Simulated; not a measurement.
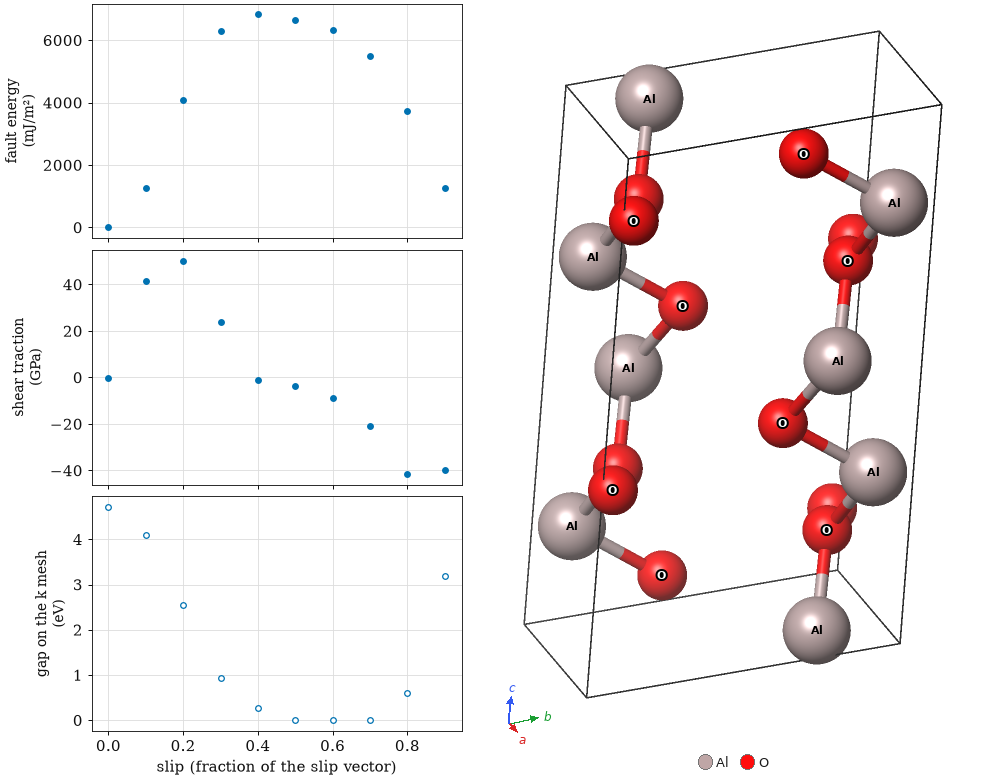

The figure shows the fault energy, shear traction and gap on the k mesh against slip for Al₂O₃, space group C2/c (No. 15). The cell is drawn beside the plot.

Structure:
```
CELL_PARAMETERS angstrom
-4.33002 2.84511 -0.03070
-4.33002 -2.84511 -0.03070
-4.21046 0.00000 9.17802
ATOMIC_POSITIONS crystal
Al 0.92670 0.74338 0.04031
Al 0.92670 0.74338 0.54031
Al 0.07330 0.25662 0.95969
Al 0.07330 0.25662 0.45969
Al 0.74338 0.92670 0.79031
Al 0.74338 0.92670 0.29031
Al 0.25662 0.07330 0.20969
Al 0.25662 0.07330 0.70969
O 0.82324 0.60489 0.92468
O 0.82324 0.60489 0.42468
O 0.95760 0.04240 0.87500
O 0.95760 0.04240 0.37500
O 0.39511 0.17676 0.82532
O 0.39511 0.17676 0.32532
O 0.17676 0.39511 0.07532
O 0.17676 0.39511 0.57532
O 0.04240 0.95760 0.12500
O 0.04240 0.95760 0.62500
O 0.60489 0.82324 0.17468
O 0.60489 0.82324 0.67468
```

How it was computed, with an electronic-structure code: rigid slide of a crystal across a plane by tilting cell vector c, one fault a cell, unrelaxed, by plane-wave density functional theory with PAW datasets, free energies less that of the undisturbed cell; scalar-relativistic. Level: LDA, no spin polarisation.

- wave cutoff: 420 eV
- k mesh: 5×5×3
- occupations: Gaussian
- smearing width: 0.05 eV
- k shift: (0, 0, 0) (mesh steps)
- start: relaxed
- height of the cut: 0 (fraction of cell vector c)
- slip vector: (1, -1) (multiples of cell vectors a and b)

Q: How high is the barrier to slip, and is there a metastable fault?

A: The highest fault energy among the points, a lower bound to the barrier to rigid slip along this vector, is 6830 mJ/m² at slip 0.4; no local minimum, hence no metastable fault, shows among the points.

Q: How does the shear traction vary with slip?

A: It goes from −0.02 GPa at slip 0.0 to −39.60 GPa at 0.9, not monotonically, with a high of 50.24 GPa at 0.2 and a low of −41.45 GPa at 0.8.

Q: What happens to the gap?

A: It is zero at slip 0.5, 0.6 and 0.7 and open elsewhere, at most 4.714 eV at 0.0.

Q: What does the calculation give for the spacing at cut?

A: 0.742 Å.

Note: gap closes along the scan on a mesh chosen for the insulator; odd k mesh can miss points on the zone edge.

Cost: 10 of the runs behind this (LDA single point; inputs of 20 atoms) took 7.5 to 22 s of wall time each (median 15 s), on 2 threads of virtual AMD Turin (Zen 5). Launch command: `dft run input.yaml --threads 2 --pin off --max-ram 5120MiB --backend cpu --events-out ev --progress --plain --runs-dir out`. The hosts were shared with other jobs. The program was a development build.
